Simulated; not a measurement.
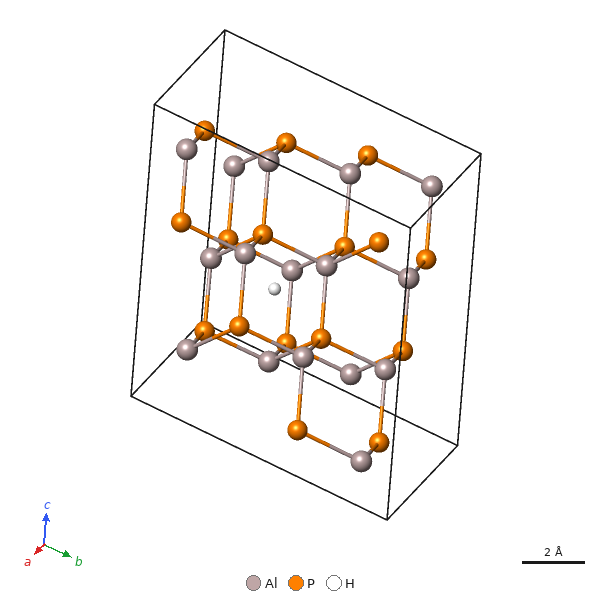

Drawn in the ball-and-stick manner and seen slightly off an axis. The wireframe shows the supercell. The host is AlP, in a cell of 32 sites, and the cell carries a charge of +1.

Question: What kind of defect was put in?

Answer: An interstitial hydrogen atom. It has no bonds drawn to it.

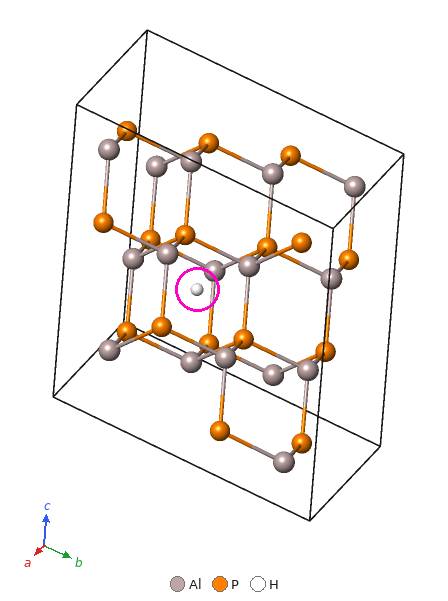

The same cell with a ring at the defect's site.

The atoms were relaxed in the host's cell with DFT PBE, scalar-relativistic, plane waves, PAW.

A run of the PBE relaxation behind this (33 atoms in its input) needed 24 s of wall time on 4 threads of Arm Neoverse V1, with a peak memory of 0.98 GiB. The machine was shared, so the time is rough. The program was a development build.
